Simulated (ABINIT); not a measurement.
# Co: geometry relaxation (part 4 of 4)

The same run, continued: Co (2 atoms in the cell); Kohn-Sham DFT of a periodic cell, PBEsol, JTH PAW PBE v2.0, spin-polarised (ABINIT 10.8.3); cutoff 707.5 eV, 10×10×6 k-mesh, fermi-dirac of 0.05 eV, collinear spins. The structure derives from a Materials Project entry.

Geometry of the input (Å; fractional positions):
```
2.4720  0.0000  0.0000
-1.2360  2.1408  0.0000
0.0000  0.0000  4.0211
Co 0.6667  0.3333  0.7500
Co 0.3333  0.6667  0.2500
```

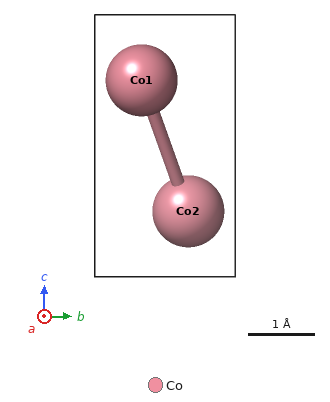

**Figure 1.** The geometry at step 2 of the log (ball-and-stick view of the cell of the calculation, along the a axis; atoms are numbered from 1 in the order of the input).

Trajectory as extended XYZ (Å, eV, eV/Å), 5 frames, from step=0 to step=4:
```
2
Lattice="2.4720 0.0000 0.0000 -1.2360 2.1408 0.0000 0.0000 0.0000 4.0211" Properties=species:S:1:pos:R:3:forces:R:3 step=0 energy=-7963.02852
Co    1.2360    0.7136    3.0159    0.0000   0.0000   0.0000
Co    0.0000    1.4272    1.0053    0.0000   0.0000   0.0000
2
Lattice="2.4636 0.0000 0.0000 -1.2318 2.1335 0.0000 0.0000 0.0000 3.9982" Properties=species:S:1:pos:R:3:forces:R:3 step=1 energy=-7963.03341
Co    1.2318    0.7112    2.9986    0.0000   0.0000   0.0000
Co    0.0000    1.4223    0.9996    0.0000   0.0000   0.0000
2
Lattice="2.4608 0.0000 0.0000 -1.2304 2.1311 0.0000 0.0000 0.0000 3.9836" Properties=species:S:1:pos:R:3:forces:R:3 step=2 energy=-7963.03413
Co    1.2304    0.7104    2.9877    0.0000   0.0000   0.0000
Co    0.0000    1.4207    0.9959    0.0000   0.0000   0.0000
2
Lattice="2.4617 0.0000 0.0000 -1.2308 2.1319 0.0000 0.0000 0.0000 3.9804" Properties=species:S:1:pos:R:3:forces:R:3 step=3 energy=-7963.03420
Co    1.2308    0.7106    2.9853    0.0000   0.0000   0.0000
Co    0.0000    1.4212    0.9951    0.0000   0.0000   0.0000
2
Lattice="2.4635 0.0000 0.0000 -1.2317 2.1334 0.0000 0.0000 0.0000 3.9768" Properties=species:S:1:pos:R:3:forces:R:3 step=4 energy=-7963.03425
Co    1.2317    0.7111    2.9826    0.0000   0.0000   0.0000
Co    0.0000    1.4223    0.9942    0.0000   0.0000   0.0000
```

Key numbers:

```tsv
quantity	value
outcome	converged
space group (tolerance 0.01 Å)	P6₃/mmc (194)
electrons treated	34
free energy	−7963.0343 eV
Fermi energy	14.636 eV
gap on the k-point mesh	none (metallic)
net moment of the cell	3.26 μB
pressure	0.02 GPa
final volume	20.90 Å³
largest force (length of the vector) at the end	under 0.001 eV/Å
final cell	a = 2.463 Å, b = 2.463 Å, c = 3.977 Å, α = 90.00°, β = 90.00°, γ = 120.00°
hardware	4 threads of Arm Neoverse V2, 24 GiB of memory available, shared host
wall time	1.9 min (CPU time 7.7 min)
peak memory	0.56 GiB
```
